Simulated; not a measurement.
Consider BiAu2.

Input

```
crystal:
  lattice:
    - [0.0, 4.0501238841, 4.0501238841]
    - [4.0501238841, 0.0, 4.0501238841]
    - [4.0501238841, 4.0501238841, 0.0]
  atoms:
    - { symbol: Bi, position: [0.0, 0.0, 0.0] }
    - { symbol: Bi, position: [0.25, 0.25, 0.25] }
    - { symbol: Au, position: [0.625, 0.625, 0.625] }
    - { symbol: Au, position: [0.125, 0.625, 0.625] }
    - { symbol: Au, position: [0.625, 0.625, 0.125] }
    - { symbol: Au, position: [0.625, 0.125, 0.625] }
basis:
  ecutwfc: 420
kpoints:
  mp_grid: { grid: [8, 8, 8] }
hamiltonian:
  xc: pbesol
scf:
  occupations: { method: gaussian, width: 0.1 }
output:
  forces: true
  stress: true
  eigenvalues: true
  write_density: true
  write_potential: true
  elf: true
  volumetric_format: npy
```

Run with:

```sh
dft run input.yaml --threads 2 --pin off --max-ram 5120MiB --backend cpu --events-out ev --progress --plain --runs-dir out
```

Below, planes, directions and counts refer to the conventional cell (a = 8.10 Å, b = 8.10 Å, c = 8.10 Å, α = 90.00°, β = 90.00°, γ = 90.00°).

Space group Fd-3m; changed on purpose from its base cell (volume × 1.06); computed pressure about −6 GPa in this cell.

Level of theory: DFT PBEsol, scalar-relativistic, plane waves, PAW.

Question: What will maps of the valence pseudo-density and electron localisation function show?

Answer: Au–Au (2.86 Å): the density is about 0.31 e/Å³ at the midpoint; the ELF is about 0.25 at the midpoint (no shared electron pair shows on this line).
Bi–Au (3.36 Å): the density is about 0.14 e/Å³ at the midpoint; the ELF is about 0.20 at the midpoint: no shared electron pair shows on this line.

Question: Does the calculation give a band gap?

Answer: It has no gap at the Fermi level in this calculation.

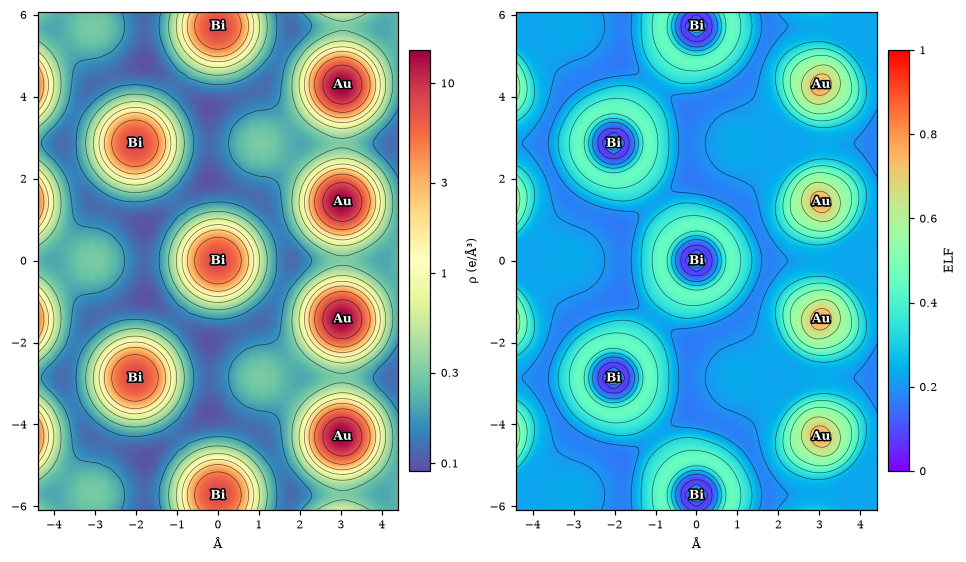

Computed valence pseudo-density and electron localisation function on the (110) plane of the conventional cell, in this order. 

In a PAW calculation such maps are meaningful between the atoms, not at the nuclei.

Cost: a run of the PBEsol single point behind this (6 atoms in its input) needed 12 s of wall time on 2 threads of Arm Neoverse V2, with a peak memory of 0.52 GiB. The host was shared with other jobs. The program was a development build.
